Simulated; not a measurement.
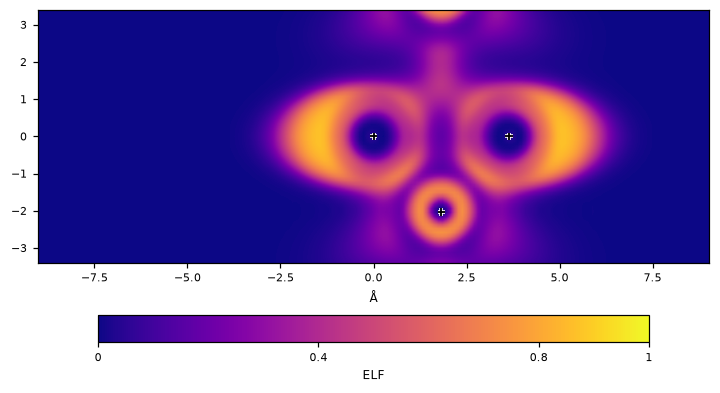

The electron localisation function on a plane through atoms (crosses mark nuclei in the plane).

Method: DFT PBE+D3(BJ), scalar-relativistic, plane waves, PAW.

Candidates:
A. Te₂W, a = 3.51 Å, b = 3.51 Å, c = 17.35 Å, α = 90.00°, β = 90.00°, γ = 120.00°. Space group P-6m2; a cell that goes back to a database of computed crystals (as listed there, or changed since), not necessarily the ambient phase.
B. Ti, a = 2.89 Å, b = 2.89 Å, c = 4.57 Å, α = 90.00°, β = 90.00°, γ = 120.00°. Space group P6₃/mmc; computed without spin polarisation.
C. WS₂, a = 3.16 Å, b = 3.16 Å, c = 16.94 Å, α = 90.00°, β = 90.00°, γ = 120.00°. Space group P-6m2; a cell that goes back to a database of computed crystals (as listed there, or changed since), not necessarily the ambient phase.

Which system is this?

Candidate A: Te₂W on the (110) plane of the conventional cell, which holds Te and W. Te–W (2.73 Å): the ELF peaks at about 0.65 between the atoms.

Cost: 3 timed runs behind this (PBE+D3(BJ) cell relaxation; inputs of 2 to 3 atoms) took 6.2 to 69 s of wall time each, on 1 to 4 threads of Intel Xeon 6975P-C (Granite Rapids) or Intel Xeon Platinum 8375C (Ice Lake). The hosts were shared, and the program was a development build.
